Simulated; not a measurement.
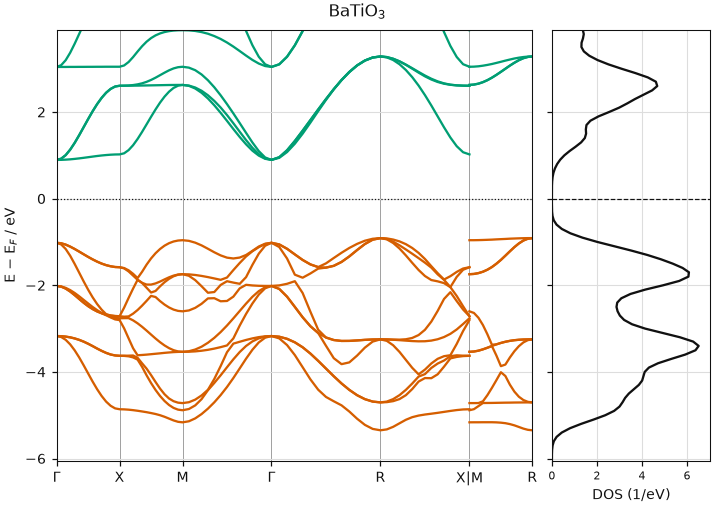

Band structure and density of states. Energies are counted from the Fermi level. The DOS curve is built from the levels of the k mesh with Gaussians 0.55 eV wide, which also blur the band edges; ripples of that width can come from the mesh.

> What lattice type does the k path imply?

A simple cubic lattice: the path Γ–X–M–Γ–R–X|M–R runs through the special points of its Brillouin zone.

Input of the run:

```yaml
crystal:
  lattice:
    - [4.006, 0.0, 0.0]
    - [0.0, 4.006, 0.0]
    - [0.0, 0.0, 4.006]
  atoms:
    - { symbol: Ba, position: [0.5, 0.5, 0.5] }
    - { symbol: Ti, position: [0.0, 0.0, 0.0] }
    - { symbol: O, position: [0.0, 0.0, 0.5] }
    - { symbol: O, position: [0.0, 0.5, 0.0] }
    - { symbol: O, position: [0.5, 0.0, 0.0] }
hamiltonian:
  xc: pbe
  pseudopotentials: { kind: paw }
kpoints:
  mp_grid: { grid: [7, 7, 7] }
  band_path:
    path:
      - [[0.0, 0.0, 0.0], [0.0, 0.5, 0.0], [0.5, 0.5, 0.0], [0.0, 0.0, 0.0], [0.5, 0.5, 0.5], [0.0, 0.5, 0.0]]
      - [[0.5, 0.5, 0.0], [0.5, 0.5, 0.5]]
    npoints: 14
scf:
  occupations: { method: fermi_dirac, width: 0.05 }
  n_extra_bands: 12
output:
  forces: true
  stress: true
  eigenvalues: true
  fatbands: false
  write_density: true
  write_potential: true
  elf: true
  volumetric_format: npy
```

System: cubic perovskite-type BaTiO$_{3}$, space group Pm-3m, 5 atoms in the cell.

PBE, built-in PAW, no spin polarisation, no spin-orbit coupling, 7×7×7 k mesh, 420 eV cutoff.

> Read off the fundamental gap and say whether it is direct.

A semiconductor. The gap along this path is 1.81 eV and indirect, from the valence-band top at R to the conduction-band bottom at Γ; the smallest direct gap is 1.91 eV, at Γ. At M the top valence band lies only 0.05 eV lower.

LDA, GGA and most meta-GGA functionals understate gaps. BaTiO3 is cubic only at high temperature; at room temperature it is distorted.

Run time: the PBE band structure behind this (5 atoms in its input) took 4.3 s (wall time) on 2 threads of Arm Neoverse V1, with a peak memory of 0.38 GiB. Command: `dft run input.yaml --threads 2 --pin off --max-ram 5632MiB --backend cpu --events-out ev --progress --plain --runs-dir out`. The host was shared, and the program was a development build.
